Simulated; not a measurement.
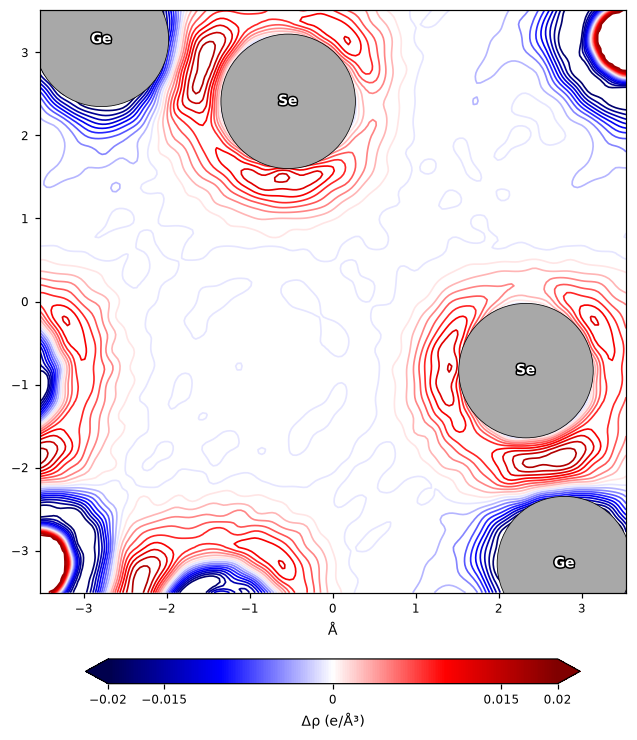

GeSe2. Difference of the valence pseudo-densities of two functionals at the same geometry, on the (001) plane of the calculation cell: r2SCAN less LDA.

Space group I-42d; a cell that goes back to a database of computed crystals (as listed there, or changed since), not necessarily the ambient phase; started from the database structure prototype, which need not be the ambient phase.

Both computed with an electronic-structure code (plane waves, PAW), on the same k-point mesh. Grey discs cover the atomic cores.

Q: What does the difference map show?

A: Against LDA, r2SCAN gives less density around Ge (−0.007 e/Å³ on average at 1.0 Å from the nucleus), more density around Se (+0.009 e/Å³ on average at 1.0 Å from the nucleus) and a change of +0.016 e/Å³ at the midpoint of Ge–Se.

Wall-clock times with 6 atoms in the input: LDA single point, 16 s; r2SCAN single point, 30 s. They ran on 4 threads of Arm Neoverse N1. Each time covers all that its run computed. The hosts were shared with other jobs. The program was a development build.
